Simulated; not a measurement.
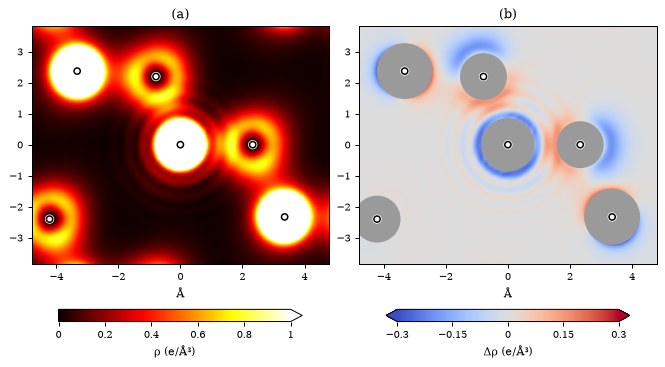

A point defect in InP, in a 54-site supercell (relaxed): (a) valence pseudo-density and (b) its difference from the perfect crystal, on a plane through the defect site (centre) and two of its neighbours; periodic copies of the defect may show near the edges. Circles mark nuclei; grey discs cover the cores in (b).

Host space group F-43m; k mesh 1×1×1 (Γ alone, too coarse to place levels well against the band edges), Gaussian smearing of 0.05 eV; spin-polarised. The defect started at one place with small seeded moments; other sites and spin states weren't tried.

These are results of DFT PBE, scalar-relativistic, plane waves, PAW, not measurements.

Which defect is it: a phosphorus vacancy, Cu on an indium site or interstitial H?

Cu on an indium site: the site holds an atom whose density differs from that of its host twins. Counted by group (filled d shells left out), the cell holds 2 valence electrons fewer than the perfect one, and a moment of 2.0 μB.

Time and hardware: 3 timed runs behind this (inputs of 54 atoms) took 9.3 s to 3.8 min of wall time each, on 8 threads of Intel Xeon Platinum 8259CL (Skylake/Cascade Lake). The machines were shared with other jobs. The program was a development build.
